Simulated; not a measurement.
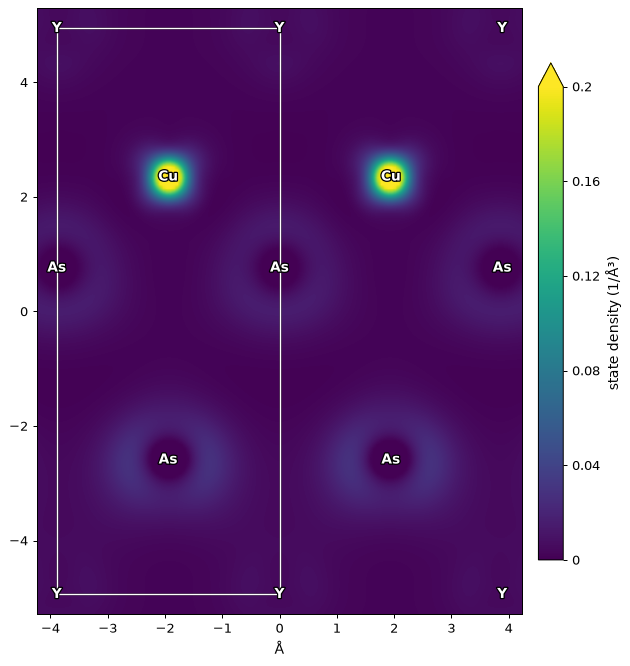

Figure. YCuAs₂. Density of the Kohn–Sham states from −0.25 to +0.25 eV about the Fermi level (the states at the Fermi level), scaled to one electron a cell: a map on the (010) plane of the conventional cell.

Space group P4/nmm.

Theory: DFT PBE, scalar-relativistic, plane waves, PAW.

Core electrons are frozen (PAW), so the fields are smoothed inside the atomic spheres.

Input

```
crystal:
  lattice:
    - [3.888, 0.0, 0.0]
    - [0.0, 3.888, 0.0]
    - [0.0, 0.0, 9.881]
  atoms:
    - { symbol: "Y", position: [0.5, 0.0, 0.23757] }
    - { symbol: "Y", position: [0.0, 0.5, 0.76243] }
    - { symbol: Cu, position: [0.0, 0.0, 0.5] }
    - { symbol: Cu, position: [0.5, 0.5, 0.5] }
    - { symbol: As, position: [0.0, 0.0, 0.0] }
    - { symbol: As, position: [0.5, 0.5, 0.0] }
    - { symbol: As, position: [0.0, 0.5, 0.33914] }
    - { symbol: As, position: [0.5, 0.0, 0.66086] }
basis:
  ecutwfc: 420
  fft_grid_basis: typed
kpoints:
  mp_grid: { grid: [10, 10, 4] }
hamiltonian:
  xc: pbe
  pseudopotentials: { kind: paw }
scf:
  occupations: { method: gaussian, width: 0.05 }
  n_extra_bands: 8
output:
  forces: true
  stress: false
  eigenvalues: true
  bader: false
  write_density: false
  volumetric_format: npy
  band_densities:
    - { e_range: [-0.25, 0.25] }
    - { e_range: [-1.2, 0.0] }
    - { e_range: [0.0, 1.2] }
    - { e_range: [-5.88, -3.91] }
    - { e_range: [-3.91, -1.95] }
    - { e_range: [-13.3, -6.99] }
    - { e_range: [-22.55, -22.28] }
  dos:
    e_range: [-30, 8]
    de: 0.02
    method: { smearing: { sigma: 0.03, scheme: gaussian } }
    projected: { site_lists: { As: [As], Cu: [Cu], "Y": ["Y"] } }
checkpoint:
  read: start.run
  write: ck
  compress: false
  write_wavefunctions: false
  write_every: 100000
```

Launched as:

```sh
dft run input.yaml --threads 2 --pin off --max-ram 4096MiB --backend cpu --events-out ev --progress --plain --runs-dir out
```

The picture shows the conventional cell (a = 3.89 Å, b = 3.89 Å, c = 9.88 Å, α = 90.00°, β = 90.00°, γ = 90.00°).

> What is the character of these states?

Projected on a minimal set of atomic orbitals (Löwdin), they are As 4p (65 %), Y 4d (15 %) and Cu 3d (10 %). In space (atomic cells sized by Bader volumes) the density divides as As about 70 %, Cu about 15 % and Y about 15 %. It nearly vanishes midway along the shortest Cu–Cu contact.

Run times: of two timed runs behind this (inputs of 8 atoms), the shorter took 48 s of wall time and the longer 84 s, on 2 threads of Arm Neoverse N1. The hosts were shared, so the times are rough. The program was a development build.
